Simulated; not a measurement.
Take the following structure.

```cif
data_structure
_symmetry_space_group_name_H-M 'P 1'
_symmetry_Int_Tables_number 1
_cell_length_a 5.0263
_cell_length_b 5.0263
_cell_length_c 7.3717
_cell_angle_alpha 90.000
_cell_angle_beta 90.000
_cell_angle_gamma 90.000
_cell_volume 186.24
loop_
_atom_site_label
_atom_site_type_symbol
_atom_site_fract_x
_atom_site_fract_y
_atom_site_fract_z
_atom_site_occupancy
Si1 Si 0.00000 0.00000 0.00000 1
Si2 Si 0.50000 0.00000 0.75000 1
O1 O 0.59248 0.75000 0.62500 1
O2 O 0.75000 0.09248 0.87500 1
O3 O 0.25000 0.90752 0.87500 1
O4 O 0.40752 0.25000 0.62500 1
Si3 Si 0.50000 0.50000 0.50000 1
Si4 Si 0.00000 0.50000 0.25000 1
O5 O 0.09248 0.25000 0.12500 1
O6 O 0.25000 0.59248 0.37500 1
O7 O 0.75000 0.40752 0.37500 1
O8 O 0.90752 0.75000 0.12500 1
```

Q: What does this file describe?

A: The solid is SiO₂. The lattice is body-centred tetragonal and the space group I-42d (No. 122). Cell content 4 Si, 8 O; Z = 4. The polyhedra are SiO4 tetrahedra; they share corners. Each Si atom is coordinated by four O in a tetrahedral arrangement at 1.63 Å. Each O atom is coordinated by two Si in a bent arrangement at 1.63 Å. The bonds build a three-dimensional framework.

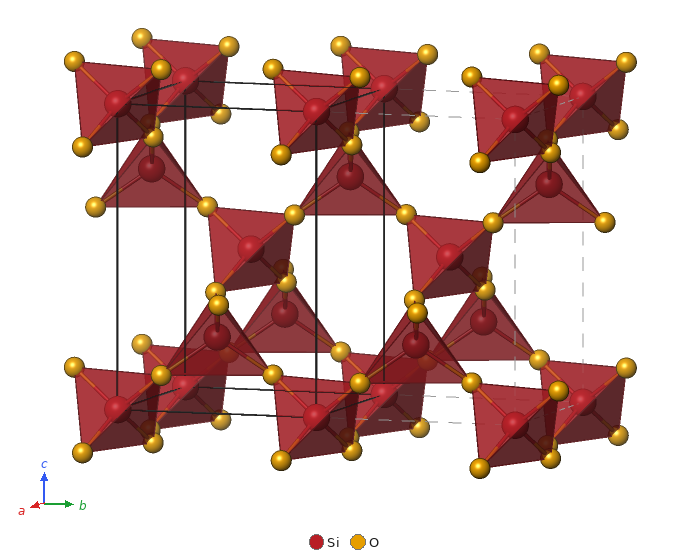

The crystal in a polyhedral representation, seen slightly off an axis. The structure is repeated 1×2×1 times; solid lines mark one conventional unit cell. Some atoms of the next cells are drawn as well. Colours: silicon red, oxygen orange.

The cell started as a structure listed in the Materials Project. Earlier steps of the study, as a rule a relaxation of our own, may have changed the cell and positions, so they can lie some per cent off the listed ones. The program was used for an electronic-structure calculation on it.

The PBE single point behind this (24 atoms in its input) took 0.73 s of wall time on 8 threads of Arm Neoverse V2, with a peak memory of 0.41 GiB. Command: `dft run input.yaml --threads 8 --pin off --max-ram 16384MiB --backend cpu --events-out ev --progress --plain --runs-dir out`. The host was shared with other jobs. The program was a development build.
